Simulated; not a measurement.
A series of calculations on GaSb

Part 1: Relaxation

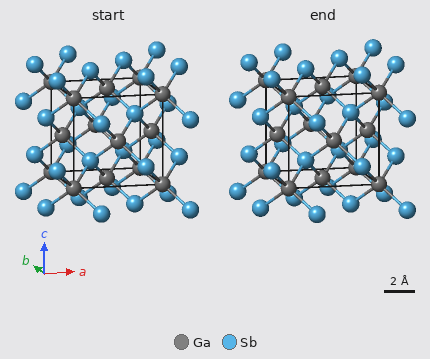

The structure of solid GaSb (set up in F-43m) before (left) and after (right) a relaxation, at one scale.

The picture is a ball-and-stick view of the conventional cell (4 times the calculation's cell), seen slightly off an axis. Lengths and directions refer to the drawn axes.

Theory: DFT PBE, scalar-relativistic, plane waves, PAW. Set-up: plane-wave cutoff 420 eV; k-point mesh 12 × 12 × 12; occupations gaussian; smearing width 0.1 eV; no spin polarisation; cell and atoms relaxed; force threshold 0.005 eV/Å; at most 80 steps.

Q: Describe what moved and what it gained.

A: Over 3 accepted moves (5 points after the start) the energy falls by 19.0 meV per cell of the calculation. All forces vanish by symmetry, so only the cell relaxes. The pressure goes from 2.33 to 0.00 GPa. The SCF was repeated twice at an unchanged geometry on a basis and grid sized afresh for the cell, which shifted the energy by 0.5 meV per cell of the calculation at most. No atom moves by more than 0.005 Å relative to the cell. The drawn cell changes as follows: a = b = c 6.118 → 6.214 Å (+1.6 %); the volume changes by +4.8 %. Some distances before and after: Ga–Sb 2.649 → 2.691 Å. The space group stays F-43m (No. 216).

Part 2: Relaxation

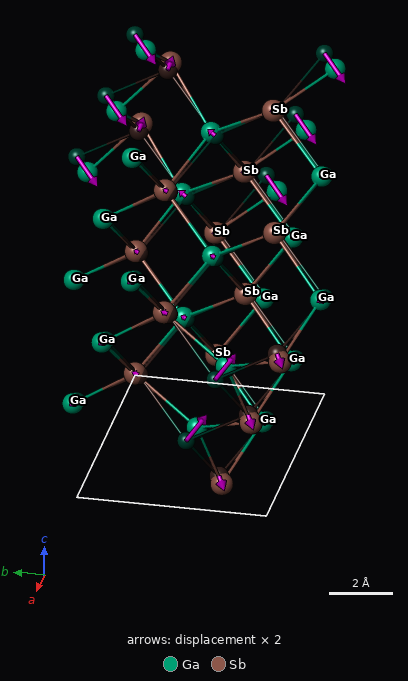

A relaxation of a slab of composition GaSb (cut from the F-43m phase). The starting structure is drawn faded, the final one solid; purple arrows show the displacements, magnified 2 times.

Style: ball-and-stick. Shown: the 2 × 1 repeat of the cell, outlined in the plane, without the vacuum, from a free direction.

Case: (1 1 0) slab, atoms relaxed. The slab is the (1 1 0) face of GaSb.

Theory: DFT PBE, scalar-relativistic, plane waves, PAW.

Input
```yaml
crystal:
  lattice:
    - [4.3938492945, 0.0, 0.0]
    - [0.0, 6.2138412632, 0.0]
    - [0.0, 0.0, 25.9846232361]
  atoms:
    - { symbol: Ga, position: [0.5, 0.5, 0.2886322396] }
    - { symbol: Sb, position: [0.0, 0.25, 0.2886322396] }
    - { symbol: Ga, position: [0.0, 0.0, 0.3731793438] }
    - { symbol: Sb, position: [0.5, 0.75, 0.3731793438] }
    - { symbol: Ga, position: [0.5, 0.5, 0.4577264479] }
    - { symbol: Sb, position: [0.0, 0.25, 0.4577264479] }
    - { symbol: Ga, position: [0.0, 0.0, 0.5422735521] }
    - { symbol: Sb, position: [0.5, 0.75, 0.5422735521] }
    - { symbol: Ga, position: [0.5, 0.5, 0.6268206562] }
    - { symbol: Sb, position: [0.0, 0.25, 0.6268206562] }
    - { symbol: Ga, position: [0.0, 0.0, 0.7113677604] }
    - { symbol: Sb, position: [0.5, 0.75, 0.7113677604] }
basis:
  ecutwfc: 420
kpoints:
  mp_grid: { grid: [8, 6, 1] }
hamiltonian:
  xc: pbe
scf:
  occupations: { method: gaussian, width: 0.1 }
output:
  forces: true
  eigenvalues: true
relax:
  adjacent_minimum: "off"
  f_tol: 0.02
  max_steps: 60
efield:
  axis: 3
  dipole_correction: true
  ramp_width: 0.04
```

Command:
```bash
dft run input.yaml --threads 1 --pin off --max-ram 2560MiB --backend cpu --events-out ev --progress --plain --runs-dir out
```

Q: What happened in the run?

A: The largest moves relative to the layer's centre, 0.63 Å, are those of Ga1 and Ga11. Ga11 goes at 34° to the normal (−c side). By element the largest moves are Ga 0.63 Å, Sb 0.29 Å. The cell doesn't change. Near-neighbour distances that change, for instance: Ga1–Sb4 2.691 → 2.663 Å, Ga3–Sb6 2.691 → 2.713 Å, Ga11–Sb12 2.691 → 2.670 Å, Ga3–Sb4 2.691 → 2.700 Å. Bond angles that change, for instance: Ga1–Sb2–Ga3 109.5° → 88.7°, Ga1–Sb4–Ga5 109.5° → 94.6°, Sb2–Ga1–Sb4 109.5° → 124.2°. The energy falls by 1.206 eV per cell of the calculation in 5 geometry steps. Largest force component: 0.98 eV/Å at the start, 0.0094 eV/Å at the end.

Part 3: A change

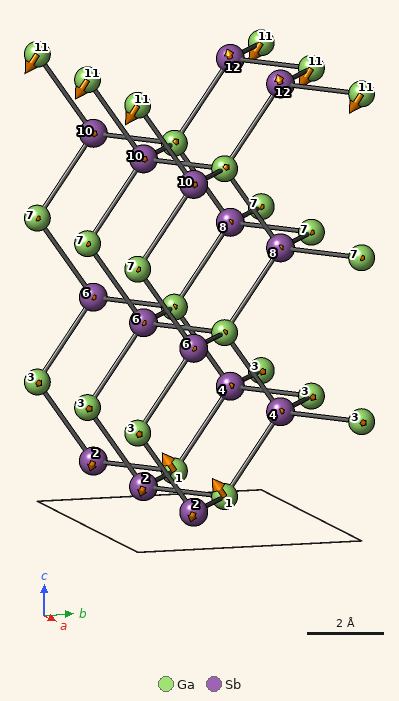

A (1 1 0) slab of GaSb as cut from the relaxed bulk. The orange arrows show how the atoms are displaced, at true length. The picture is a ball-and-stick view of the 2 × 1 repeat of the cell, outlined in the plane, without the vacuum, seen slightly off an axis.

Level of theory: DFT PBE, scalar-relativistic, plane waves, PAW. Settings: plane-wave cutoff 420 eV; occupations gaussian; smearing width 0.1 eV; no spin polarisation. The k-mesh is chosen for each cell (8×6×16, 8×6×1).

> What was done to the structure, and with what result?

The atoms of the slab are relaxed at the bulk's in-plane cell. The surface energy (mean of the two faces) falls from 0.80 to 0.45 J/m². The top spacing, between the GaSb and GaSb planes, goes from 2.20 to 2.04 Å (−7.0 %), the bottom one (GaSb to GaSb) from 2.20 to 2.04 Å (−7.0 %). The top plane rumples by 0.79 Å. The cell doesn't change. The largest moves relative to the layer's centre, 0.63 Å, are those of Ga atoms. By element the largest moves are Ga 0.63 Å, Sb 0.29 Å. Some distances before and after: Ga–Sb 2.691 → 2.663 to 2.713 Å.

Wall-clock times, where recorded: PBE single point (2 runs, 2 to 12 atoms), 20 s to 3.4 min each; PBE relaxation (12 atoms), 9.1 min. They ran on one thread of virtual AMD Turin (Zen 5). Each time covers all that its run computed. The hosts were shared, so the times are rough. The program was a development build.
